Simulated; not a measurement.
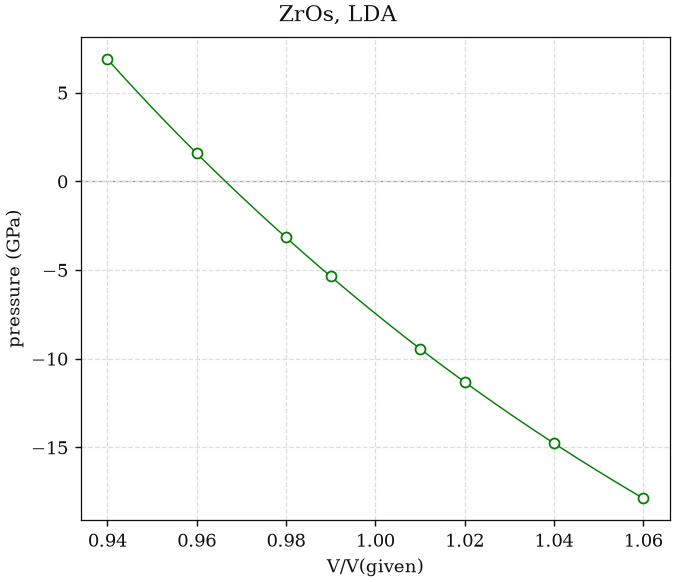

The picture above shows the pressure against V/V(given) for ZrOs, space group Pm-3m (No. 221).

Starting cell:
```cif
data_structure
_symmetry_space_group_name_H-M 'P 1'
_symmetry_Int_Tables_number 1
_cell_length_a 3.2630
_cell_length_b 3.2630
_cell_length_c 3.2630
_cell_angle_alpha 90.000
_cell_angle_beta 90.000
_cell_angle_gamma 90.000
_cell_volume 34.74
loop_
_atom_site_label
_atom_site_type_symbol
_atom_site_fract_x
_atom_site_fract_y
_atom_site_fract_z
_atom_site_occupancy
Zr1 Zr 0.50000 0.50000 0.50000 1
Os1 Os 0.00000 0.00000 0.00000 1
```

How it was computed, with an electronic-structure code: periodic Kohn-Sham DFT of a crystal at fixed atoms, scaled to the stated factor times the given cell; pressure positive in compression. Level: LDA.

method frozen-core PAW; relativity scalar; k mesh 13×13×13; occupations Fermi–Dirac; smearing width 0.03 eV; wave cutoff 420 eV; PAW set soft_2.

V(given) is 17.37 Å³/atom.

Question: Read off the course of the pressure.

Answer: It falls from 6.9 GPa at V/V(given) 0.94 to −17.9 GPa at 1.06, and changes sign near 0.97.

Question: What does the calculation give for the volume at zero pressure from a fit of the pressures?

Answer: 16.8 Å³/atom.

Keep in mind: PAW files made with PBE; no spin-orbit coupling on heavy atoms.

The computed values:

| V/V(given) | pressure (GPa) |
| --- | --- |
| 0.94 | 6.9 |
| 0.96 | 1.6 |
| 0.98 | −3.2 |
| 0.99 | −5.4 |
| 1.01 | −9.4 |
| 1.02 | −11.3 |
| 1.04 | −14.8 |
| 1.06 | −17.9 |

Time and hardware: 8 timed runs behind this (inputs of 2 atoms) took 3.5 to 4.3 s of wall time each (median 3.7 s), on one thread of Intel Xeon Platinum 8488C (Sapphire Rapids). Launch command: `dft run input.yaml --threads 1 --pin off --max-ram 3072MiB --backend cpu --events-out ev --progress --plain --runs-dir out`. The hosts were shared, and the program was a development build.
